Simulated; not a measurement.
Consider Ga$_{24}$AsP$_{23}$ (cell with a defect).

```
Ga As P
1.0
     7.76219    0.00000   -6.39383
    -3.88110   -6.72226   -6.39383
    -3.88110    6.72226   -6.39383
Ga As P
24 1 23
Direct
  0.17026 0.33692 0.00359
  0.33351 0.50012 0.66680
  0.99976 0.16660 0.33263
  0.83347 0.50018 0.16678
  0.49930 0.16643 0.83326
  0.66617 0.33348 0.49968
  0.33345 0.00014 0.16684
  0.99993 0.66597 0.83310
  0.16682 0.83301 0.49951
  0.66635 0.83284 0.00015
  0.83366 0.00033 0.66700
  0.50010 0.66676 0.33343
  0.82760 0.16553 0.00330
  0.99886 0.33664 0.66093
  0.66609 0.99981 0.33427
  0.50002 0.33376 0.16777
  0.16997 0.99427 0.83220
  0.33288 0.16661 0.49987
  0.99995 0.83320 0.16621
  0.66653 0.49955 0.83328
  0.83314 0.66760 0.49942
  0.33444 0.66669 0.00043
  0.50093 0.83275 0.66648
  0.16709 0.50110 0.33336
  0.04219 0.20886 0.87553
  0.20949 0.37615 0.54089
  0.87438 0.04097 0.20975
  0.70755 0.37616 0.04281
  0.37642 0.04105 0.70764
  0.54157 0.20849 0.37570
  0.20948 0.87422 0.04282
  0.87431 0.54308 0.70771
  0.04183 0.70904 0.37490
  0.54237 0.70824 0.87516
  0.70899 0.87566 0.54232
  0.37549 0.54216 0.20882
  0.04204 0.37623 0.21017
  0.20957 0.54351 0.87538
  0.87456 0.20861 0.54050
  0.70868 0.54218 0.37530
  0.37684 0.20871 0.04290
  0.54188 0.37492 0.70859
  0.20826 0.04192 0.37521
  0.87525 0.70855 0.04159
  0.04194 0.87383 0.70789
  0.54197 0.87535 0.20885
  0.70716 0.04122 0.87528
  0.37551 0.70864 0.54201
```

Level of theory: DFT PBE, scalar-relativistic, plane waves, PAW.

**What can the converged valence pseudo-density and electron localisation function tell about the bonding?**

Ga–P (2.39 Å): ρ at the midpoint is about 0.52 e/Å³; the ELF peaks at about 0.90 in the valence shell of P, 0.9 Å from its nucleus, and is about 0.75 at the midpoint.

**Metal or insulator at this level of theory?**

It is gapped, with a Kohn–Sham gap of 1.7 eV on the k-point mesh, an upper bound to the gap of this method.

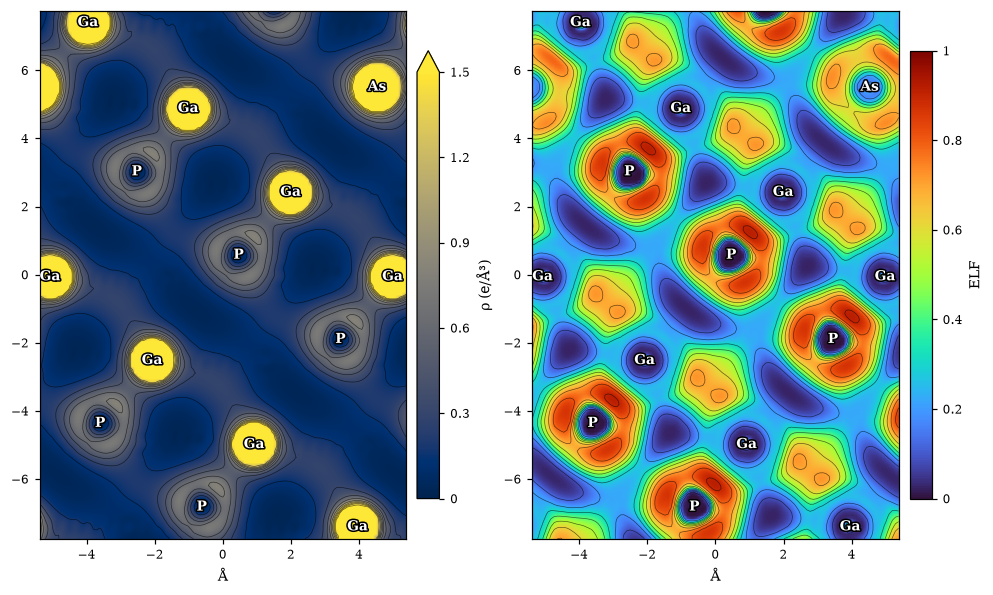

Computed valence pseudo-density and electron localisation function on the (11̄0) plane of the calculation cell, in this order. 

In a PAW calculation such maps are meaningful between the atoms, not at the nuclei.

A run of the PBE relaxation behind this (48 atoms in its input) needed 3 min (wall time) on 4 threads of Arm Neoverse N1, with a peak memory of 2.7 GiB. The command was `dft run input.yaml --threads 4 --pin off --max-ram 6144MiB --backend cpu --events-out ev --progress --plain --runs-dir out`. The host was shared, so the time is rough. The program was a development build.
